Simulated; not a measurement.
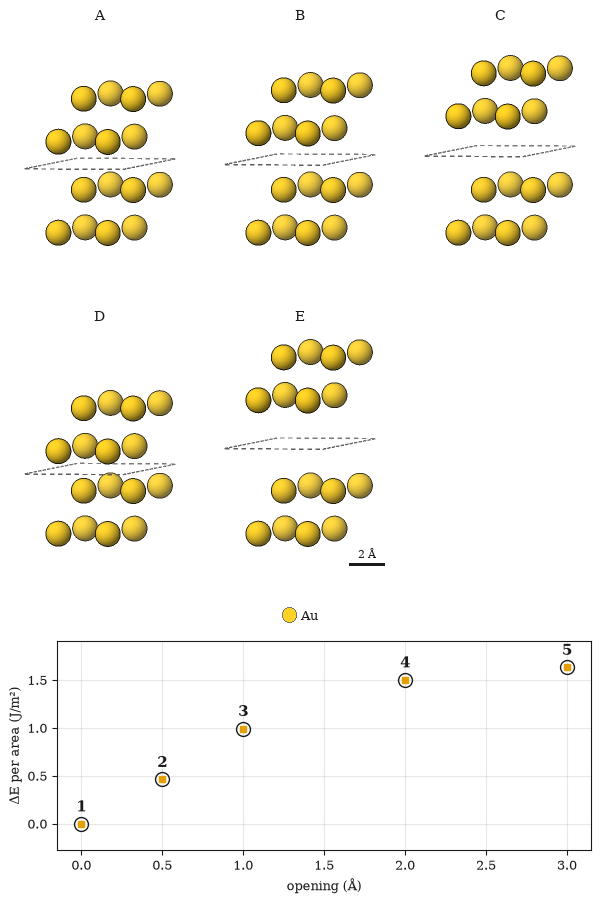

A scan of solid Au (P6_3/mmc): the crystal is pulled apart rigidly along the normal of the (0 0 1) plane of the conventional cell, at a cut between a plane of Au below and one of Au above, 2.43 Å apart. One cut stands in each cell, which starts 9.7 Å high; nothing is relaxed, and the dashed outline marks the cut. The frames are shuffled; the numbered points of the plot belong to them. A spheres-only model of the layers on both sides of the cut, seen from the side, nearly along the cut plane.

Method: DFT r2SCAN, scalar-relativistic, plane waves, PAW. (plane-wave cutoff 500 eV; k-point mesh 23 × 23 × 6; occupations gaussian; smearing width 0.15 eV; no spin polarisation). Energies (free energies at the smearing named) are counted from the relaxed crystal.

Match the frames to the points.

Point 1 is frame D (the opening 0.00 Å, 0.000 J/m²); 2 is frame A (the opening 0.50 Å, 0.464 J/m²); 3 is frame B (the opening 1.00 Å, 0.995 J/m²); 4 is frame C (the opening 2.00 Å, 1.503 J/m²); 5 is frame E (the opening 3.00 Å, 1.633 J/m²). At the widest opening, 3.00 Å, the energy has risen by 1.633 J/m², and it is still rising, so the work of separation is somewhat larger. The steepest rise lies between 0.50 Å and 1.00 Å, with a mean traction of about 11 GPa.

Timing: 5 of the runs behind this (r2SCAN single point; inputs of 4 atoms) took 33 to 56 s of wall time each (median 45 s), on 2 threads of AMD EPYC 7R43 (Zen 3). Launch command: `dft run input.yaml --threads 2 --pin off --max-ram 5120MiB --backend cpu --events-out ev --progress --plain --runs-dir out`. The hosts were shared, so the times are rough. The program was a development build.
